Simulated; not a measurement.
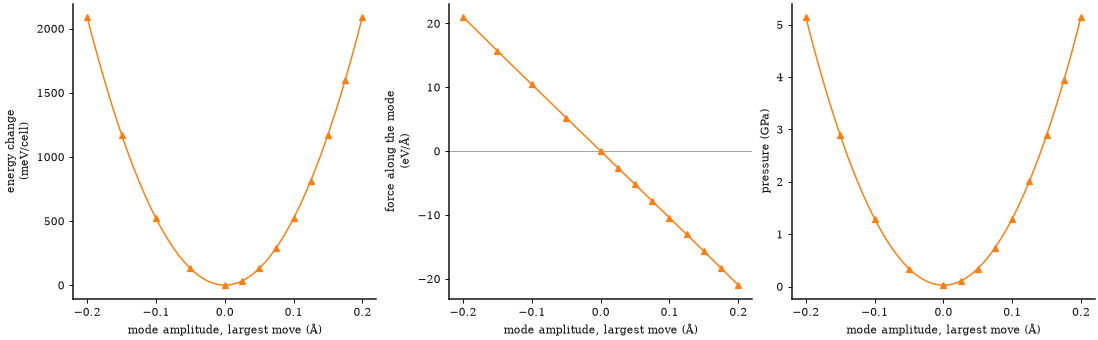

The plot gives the computed energy change, force along the mode and pressure against mode amplitude for Ga₂O₃, space group R-3c (No. 167).

Cell as given: a = 5.399 Å, b = 5.399 Å, c = 5.399 Å, α = 55.86°, β = 55.86°, γ = 55.86°; 10 atoms.

Computed with an electronic-structure code: a normal mode of the cell frozen into a crystal at growing amplitude, by plane-wave density functional theory with PAW datasets, free energies less that of the undisturbed cell, pressure positive in compression; scalar-relativistic. Level: PBE, no spin polarisation.

wave cutoff 420 eV; k mesh 6×6×6; occupations Gaussian; smearing width 0.05 eV; k shift (0, 0, 0) (mesh steps); start relaxed.

The points at mode amplitude −0.15, −0.05, 0.1 and 0.2 follow from computed ones by symmetry.

Give the values behind the plot as a table.

| mode amplitude, largest move (Å) | energy change (meV/cell) | force along the mode (eV/Å) | pressure (GPa) |
| --- | --- | --- | --- |
| −0.200 | 2089.8 | 21.0 | 5.145 |
| −0.150 | 1173.2 | 15.7 | 2.889 |
| −0.100 | 520.8 | 10.4 | 1.294 |
| −0.050 | 130.1 | 5.2 | 0.342 |
| 0.000 | 0.0 | 0.0 | 0.026 |
| 0.025 | 32.5 | −2.6 | 0.105 |
| 0.050 | 130.1 | −5.2 | 0.342 |
| 0.075 | 292.8 | −7.8 | 0.738 |
| 0.100 | 520.8 | −10.4 | 1.294 |
| 0.125 | 814.2 | −13.0 | 2.010 |
| 0.150 | 1173.2 | −15.7 | 2.889 |
| 0.175 | 1598.3 | −18.3 | 3.933 |
| 0.200 | 2089.8 | −21.0 | 5.145 |

Timing: 9 of the runs behind this (PBE single point; inputs of 10 atoms) took 6.6 to 14 s of wall time each (median 9 s), on 2 threads of Arm Neoverse V2 or Intel Xeon Platinum 8259CL (Skylake/Cascade Lake). Launch command: `dft run input.yaml --threads 2 --pin off --max-ram 5120MiB --backend cpu --events-out ev --progress --plain --runs-dir out`. The hosts were shared with other jobs. The program was a development build.
